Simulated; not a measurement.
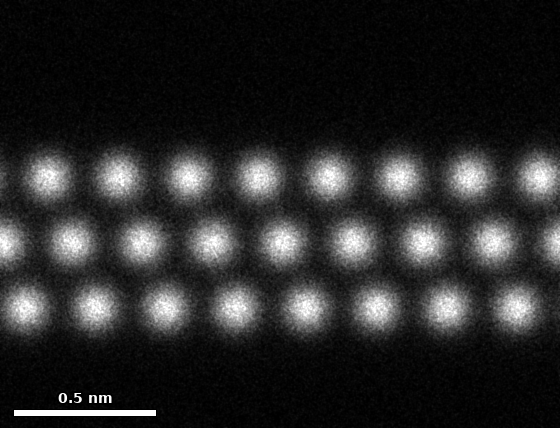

Cross-section of a slab, seen along a direction in its plane, the normal pointing up. The image is simulated as a sum over atoms of Z^1.7, blurred by a 1.20 Å probe (no channelling). The probe carries 15 % of its weight in a tail 2.5 times as wide. Shot noise was added. Structure used: the geometry relaxed in a fixed cell with the program, DFT PBE, scalar-relativistic, plane waves, PAW. The model holds Al.

**How many atomic planes does the slab have, and what do they hold from top to bottom?**

3 planes (atoms within 0.35 Å in height count as one plane):

```csv
plane,content,depth below the top plane (Å)
1,Al,0.0
2,Al,2.3
3,Al,4.6
```

**How thick is it, and how does it end on either side?**

The outermost planes are 4.6 Å apart. The upper face ends in Al and the lower in Al, so the sequence of planes is the same from both sides.

The model is a slab of composition Al.

The PBE relaxation behind this (27 atoms in its input) needed 37 s of wall time on 4 threads of Arm Neoverse V1, with a peak memory of 1.6 GiB. The host was shared, and the program was a development build.
